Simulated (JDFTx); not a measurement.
# Er: 7 runs along one coordinate

System: Er (Im-3m, 1 atom in the cell).
Method: Kohn-Sham DFT of a periodic cell, PBE, PseudoDojo-SR-PBE-0.4-3plus, no spin polarisation (JDFTx 1.7.0 (patched build)).

The 7 runs differ only in the geometry, by an even scaling of the cell at fixed fractional positions. The structure derives from a Materials Project entry.

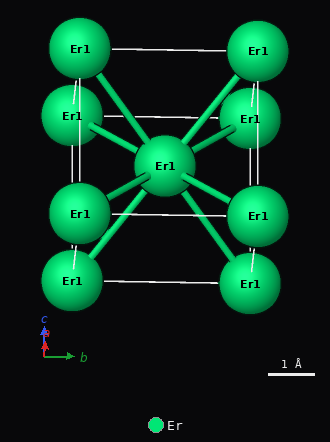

Figure 1. The structure of run 4 (ball-and-stick view of the cell 2 times as large as that of the calculation, set on its symmetry axes, seen at an oblique angle; atoms are numbered from 1 in the order of the input).

## Input of run 4
```
lattice \
   -3.7377619760     3.7377619760     3.7377619760 \
    3.7377619760    -3.7377619760     3.7377619760 \
    3.7377619760     3.7377619760    -3.7377619760
coords-type Lattice
ion Er     0.0000000000     0.0000000000     0.0000000000 1

ion-species pseudo/Er.upf
elec-cutoff 29
elec-ex-corr gga-PBE
kpoint-folding 9 9 9
elec-smearing Fermi 0.0018374661
elec-n-bands 11
electronic-SCF nIterations 100 energyDiffThreshold 1e-09
electronic-minimize nIterations 30 energyDiffThreshold 1e-7
forces-output-coords Cartesian

dump-name run.$VAR
dump End Ecomponents EigStats BandEigs Kpoints Forces Stress
```

Command:
```bash
jdftx -c 1 -i Er.in -o Er.out
```

Lattice vectors (Å) and fractional positions of run 4:
```
  -1.977938    1.977938    1.977938
   1.977938   -1.977938    1.977938
   1.977938    1.977938   -1.977938
Er  0.000000  0.000000  0.000000
```

Run 2 differs from it as follows:
```diff
-   -3.7377619760     3.7377619760     3.7377619760 \
-    3.7377619760    -3.7377619760     3.7377619760 \
-    3.7377619760     3.7377619760    -3.7377619760
+   -3.6872454866     3.6872454866     3.6872454866 \
+    3.6872454866    -3.6872454866     3.6872454866 \
+    3.6872454866     3.6872454866    -3.6872454866
```

## Results, with one run withheld

| run | volume per atom (Å³) | free energy per atom, from the lowest run given (meV) | pressure (GPa) |
| --- | --- | --- | --- |
| 1 | 29.096 | 11.66 | 2.41 |
| 2 | 29.715 | ? | ? |
| 3 | 30.334 | 0.50 | 0.54 |
| 4 | 30.953 | 0.00 | −0.27 |
| 5 | 31.572 | 2.49 | −1.01 |
| 6 | 32.191 | 7.72 | −1.69 |
| 7 | 32.810 | 15.51 | −2.33 |

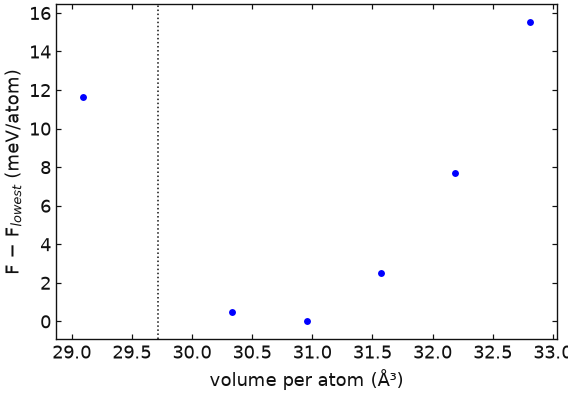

Figure 2. Free energy per atom of the runs given; the dotted line marks run 2.

What should run 2 give?

A cubic polynomial in V^(−2/3) (the Birch–Murnaghan form), fitted to the 6 runs given, misses them by at most 0.01 meV per atom. With x = V^(−2/3) − 0.10108 Å⁻², it reads F = 0.37217 − 1357.7 x + 8.3329e+05 x² − 2.845e+06 x³ (meV per atom). At run 2 it gives 4.30 meV per atom, and the run itself gives 4.27. The slope of the fit gives a pressure −dF/dV of 1.43 GPa there, and the run prints 1.43 GPa. The fit has its minimum at 30.743 Å³ per atom, where V d²F/dV² gives 39.7 GPa: the bulk modulus at this level, since symmetry fixes the shape and the positions.

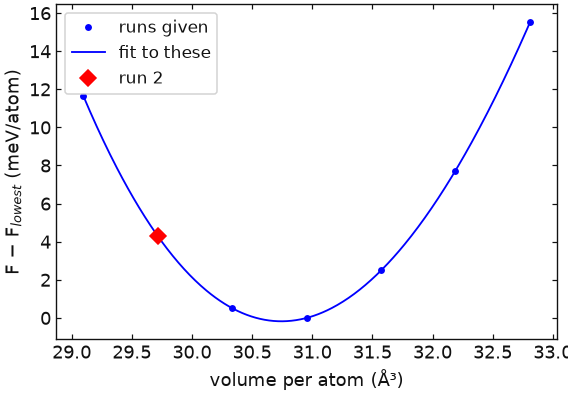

Figure 3. The fit and the withheld run.

## Some lines of the output (run 2)
```
[...]
unit cell volume = 200.524
     Etot =      -40.1821970250286782
        F =      -40.1829456130955762
	HOMO-LUMO gap: +0.001071
	Optical gap  : +0.007234 at state 16 ( [ +0.111111 +0.222222 +0.222222 ] spin 0 )
```

Notes: Points of doubt noted for this run: f electrons in core.

Timing: 7 timed runs behind this (PBE equation of state) took 13 to 24 s of wall time each (median 14 s), on one thread of Arm Neoverse V1. The hosts were shared, so the times are rough.
